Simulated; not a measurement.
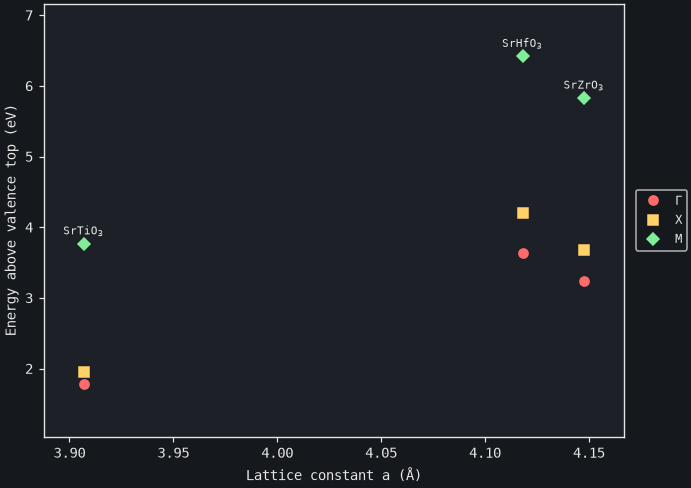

Lowest conduction level at each named k point, counted from the valence-band top at R, for three cubic perovskite-type crystals against the lattice constant, each in a cell relaxed with r2SCAN. All by the program with LDA, without spin-orbit coupling, no moments; potentials: built-in PAW set.

Question: How does the value at Γ change from Ti to Hf?

Answer: SrTiO3 1.78, SrZrO3 3.24 and SrHfO3 3.64 eV: it rises at each step to the heavier element.

```csv
compound,a (Å),k mesh,Γ (eV),X (eV),M (eV)
SrTiO3,3.907,6×6×6,1.78,1.95,3.76
SrHfO3,4.118,6×6×6,3.64,4.20,6.42
SrZrO3,4.148,6×6×6,3.24,3.68,5.82
```

The PAW data sets were made with another functional. LDA, GGA and most meta-GGA functionals understate gaps. SrTiO3: the cell comes from a database of computed structures, and whether it is the stable form of this composition wasn't checked. SrHfO3: spin-orbit coupling is left out, which matters for Hf. SrHfO3: SrHfO3 is cubic only at high temperature; at room temperature it is distorted. SrZrO3: SrZrO3 is cubic only at high temperature; at room temperature it is distorted.

Cost: 3 timed runs behind this (LDA single point; inputs of 5 atoms) needed 0.86 to 2.4 s of wall time each, on 2 to 4 threads of AMD EPYC 7R13 (Zen 3) or Arm Neoverse V1 (where recorded). Some hosts were shared, and the program was a development build.
